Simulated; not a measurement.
```xyz
4
Lattice="3.7178 0.0000 0.0000 -1.8589 3.2197 0.0000 0.0000 0.0000 6.4963" Properties=species:S:1:pos:R:3 pbc="T T T"
Ba    0.0000    2.1465    1.6241
Ba    1.8589    1.0732    4.8722
O     0.0000    0.0000    3.2482
O     0.0000    0.0000    0.0000
```

Space group P6₃/mmc; a structure from a database of computed crystals, not necessarily the ambient phase; started from the database structure prototype, which need not be the ambient phase; changed on purpose from its base cell (hydrostatic strain -1.8%); computed pressure about 6 GPa in this cell.

All numbers below come from an electronic-structure code, DFT, PBE, plane waves, PAW.

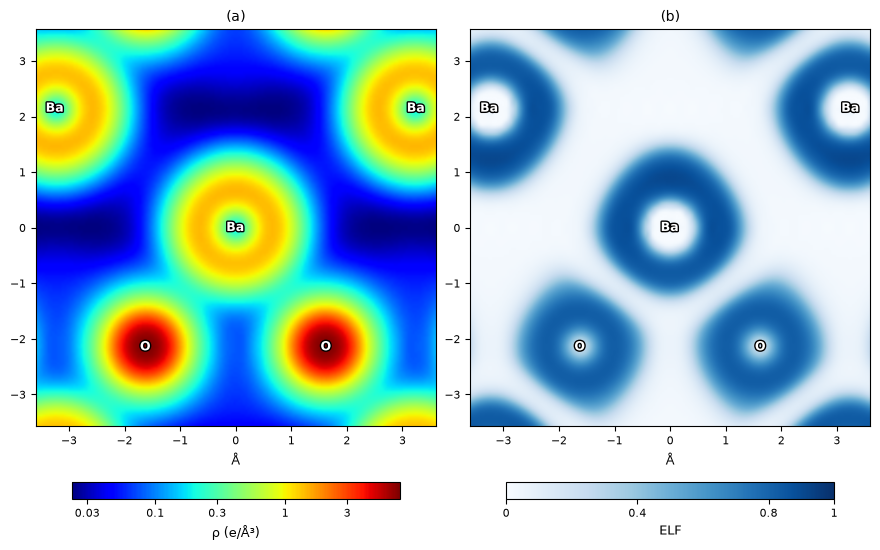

BaO. (a) valence electron density; (b) electron localisation function on the (110) plane of the conventional cell.

> What does the map show?

- The section cuts through Ba and O sites.
- Ba–O (2.69 Å): the density is about 0.27 e/Å³ at the midpoint; the ELF is about 0.15 at the midpoint (a closed-shell, largely ionic contact).
- Between the atoms the lowest density in this plane is 0.02 e/Å³.
- The features right at Ba lie inside the PAW spheres, where the map follows smoothed inner orbitals and isn't to be read closely.

> Does the calculation make it a metal, or give it a gap?

It is gapped, with a Kohn–Sham gap of 2.5 eV on the k-point mesh (the band edges may lie off the mesh, which would make the gap smaller).

Cost: the PBE single point behind this (4 atoms in its input) took 1.5 s of wall time on 4 threads of Intel Xeon Platinum 8488C (Sapphire Rapids), with a peak memory of 0.48 GiB. Launch command: `dft run input.yaml --threads 4 --pin off --max-ram 4608MiB --backend cpu --events-out ev --progress --plain --runs-dir out`. The host was shared with other jobs. The program was a development build.
